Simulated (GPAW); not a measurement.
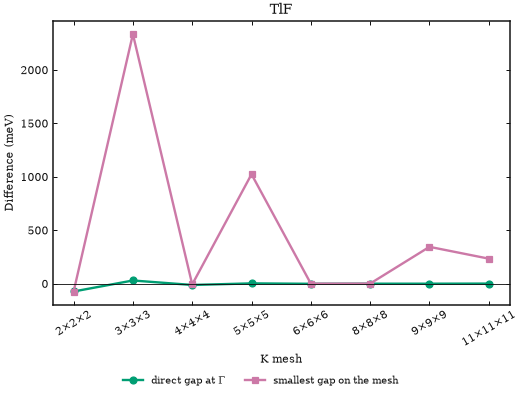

Gaps of TlF, space group Fmmm, 2 atoms in the primitive cell (a = 4.10 Å, b = 3.99 Å, c = 3.78 Å, α = 63.59°, β = 60.80°, γ = 55.62°) as the k mesh is raised, all else fixed. The plot shows differences from the last run, and for the smallest gap from the finest mesh that holds both band edges. Method: LDA, the program's PAW data sets (release 1.2.1) made for this functional, no spin polarisation, no spin-orbit coupling, 800 eV cutoff, Fermi-Dirac smearing of 0.05 eV (GPAW).

Question: How well are these gaps converged with the k mesh?

Answer: The direct gap at Γ starts −74 meV from the last run and stays within 10 meV of it from 5×5×5 on. The smallest gap needs the band edges (L) on the mesh. The meshes that have them give 1.652 eV (2×2×2), 1.719 eV (4×4×4), 1.727 eV (6×6×6) and 1.727 eV (8×8×8), the last being the best value; the others give 4.061 eV (3×3×3), 2.750 eV (5×5×5), 2.071 eV (9×9×9) and 1.961 eV (11×11×11).

| k mesh | direct gap at Γ (eV) | smallest gap on the mesh (eV) |
| --- | --- | --- |
| 2×2×2 | 11.065 | 1.652 |
| 3×3×3 | 11.168 | 4.061 |
| 4×4×4 | 11.126 | 1.719 |
| 5×5×5 | 11.141 | 2.750 |
| 6×6×6 | 11.137 | 1.727 |
| 8×8×8 | 11.138 | 1.727 |
| 9×9×9 | 11.138 | 2.071 |
| 11×11×11 | 11.139 | 1.961 |

Spin-orbit coupling is left out, which matters for Tl.

Run times: 8 timed runs behind this needed 5.7 s to 3 min of wall time each (median 32 s), on one thread of Arm Neoverse V1. The hosts were shared with other jobs.
